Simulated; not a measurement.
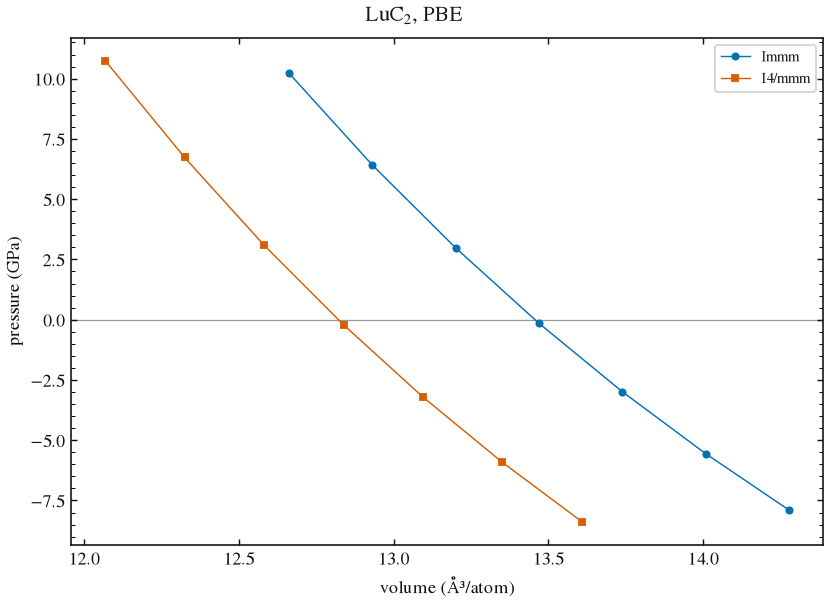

Figure. Pressure against volume, with one curve for each structure, for LuC₂.

Settings that differ: Immm: k mesh 9×9×9; I4/mmm: k mesh 10×10×10.

The fitted equilibrium volumes, smallest first, are I4/mmm 12.821, Immm 13.457 Å³/atom. The fitted bulk moduli, smallest first, are Immm 149.4, I4/mmm 157.9 GPa. For Immm, the pressure falls from 10.23 GPa at volume 12.66 Å³/atom to −7.90 GPa at 14.28 Å³/atom, and changes sign near 13.46 Å³/atom. For I4/mmm, the pressure falls from 10.75 GPa at volume 12.07 Å³/atom to −8.38 GPa at 13.61 Å³/atom, and changes sign near 12.82 Å³/atom.

Method: plane-wave DFT, no spin polarisation; energies at scaled volumes of the given cell, shape and fractions fixed, counted from the fit's minimum, third-order Birch-Murnaghan fit. Level: PBE.

- occupations: Fermi–Dirac
- smearing width: 0.05 eV
- potentials: built-in PAW
- wave cutoff: 420 eV
- density cutoff: 1680 eV

Keep in mind: the atomic fractions, and in a volume scan the shape, are frozen while scaling, which makes layered, chain and framework solids too stiff.

Of two timed runs behind this (PBE equation of state; inputs of 3 atoms), the shorter took 25 s of wall time and the longer 27 s, on 2 threads of Arm Neoverse V1 or Arm Neoverse V2. The hosts were shared, so the times are rough. The program was a development build.
